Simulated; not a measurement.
System: TiH2, space group I4/mmm, 3 atoms in the cell.

```
Ti H
1.0
    -1.59650    1.59650    2.13350
     1.59650   -1.59650    2.13350
     1.59650    1.59650   -2.13350
Ti H
1 2
Cartesian
  0.0000 0.0000 0.0000
  0.0000 1.5965 1.0668
  1.5965 0.0000 1.0668
```

Computed with an electronic-structure code: DFT, PBE, PAW with the program's default frozen-core files, scalar-relativistic, no spin polarisation, 14×14×16 k mesh, 420 eV cutoff, Fermi-Dirac smearing of 0.03 eV.

Predict the main features of the band structure. The path is Γ–X–P–N–Γ–M–S–S0–Γ.

A metal: 2 bands cross the Fermi level along this path. The last band that the electron count would fill rises to 0.27 eV above the Fermi level between Γ and X, leaving holes there, and the next band dips to 0.29 eV below it between Γ and M, holding electrons: an overlap of 0.56 eV. At Γ the nearest levels lie 0.07 eV below and 0.50 eV above the Fermi level.

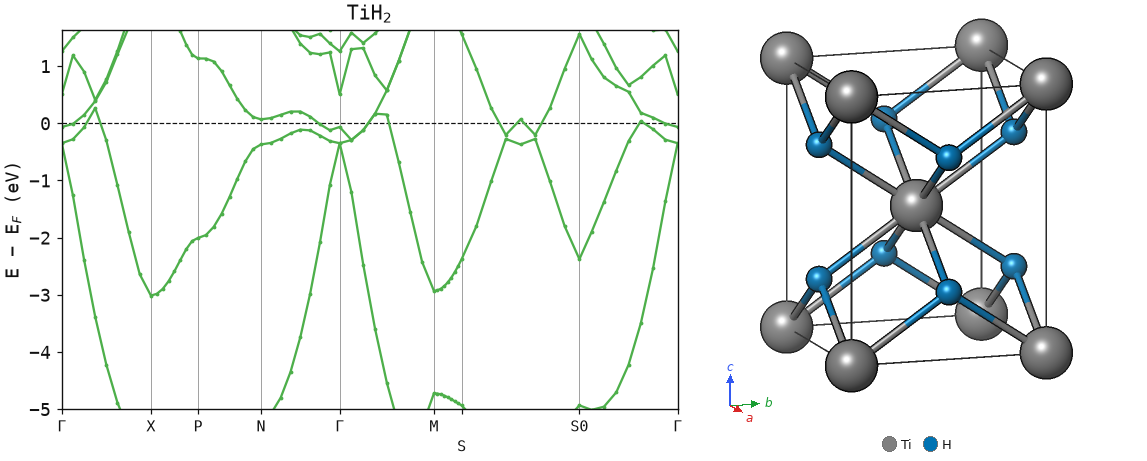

Band structure, beside the structure. Energies are counted from the Fermi level. The path runs straight from each named point to the next.

Cost: the run behind this (3 atoms in its input) took 25 s of wall time on one thread (processor not recorded). The program was a development build.
